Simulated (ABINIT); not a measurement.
Input file:

```
# Pseudopotentials
pp_dirpath "./"
pseudos "Cs.GGA_PBE-JTH.xml"

# Structure
structure "poscar:POSCAR"
natom 1

# Plane-wave basis
ecut 544.227725 eV
pawecutdg 40.0

# k points
kptopt 1
ngkpt 6 6 6
nshiftk 1
shiftk 0.0 0.0 0.0

# Exchange and correlation
ixc 11

# Bands and occupations
nband 9
occopt 3
tsmear 0.05 eV

# SCF cycle
nstep 100
tolvrs 1.0e-9

# Output
iomode 3
prtwf 0
prteig 0
prtebands 0
prtvol 2
prtden 1
prtvha 1
prtvclmb 1
prtpot 1
```

Run with:

```sh
abinit run.abi > log 2>&1
```

Below, planes, directions and counts refer to the conventional cell (a = 7.90 Å, b = 7.90 Å, c = 7.90 Å, α = 90.00°, β = 90.00°, γ = 90.00°).

Space group Fm-3m; a cell that goes back to a database of computed crystals (as listed there, or changed since), not necessarily the ambient phase.

Method: ABINIT, Kohn-Sham DFT of a periodic cell, PBE, JTH PAW PBE v2.0.

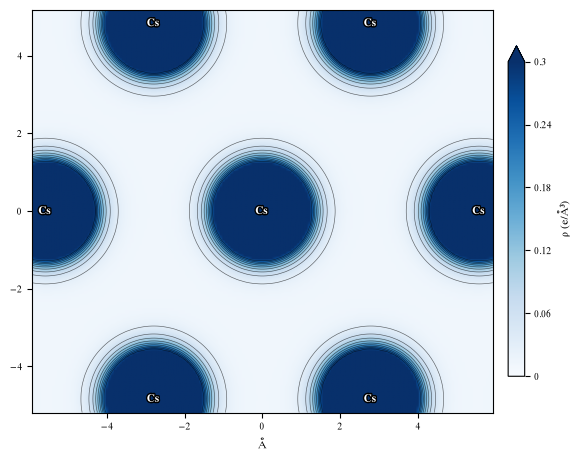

Cs. Valence charge density (pseudo) on the (111) plane of the conventional cell.

In a PAW calculation such maps are meaningful between the atoms, not at the nuclei.

Question: What do the fields say about this system?

Answer: The plane passes through Cs nuclei. Cs–Cs (5.58 Å): ρ at the midpoint is about 0.01 e/Å³. Between the atoms the lowest density in this plane is 0.01 e/Å³.

Timing: the PBE single point behind this took 14 s of wall time on one thread of Arm Neoverse V1. The host was shared with other jobs.
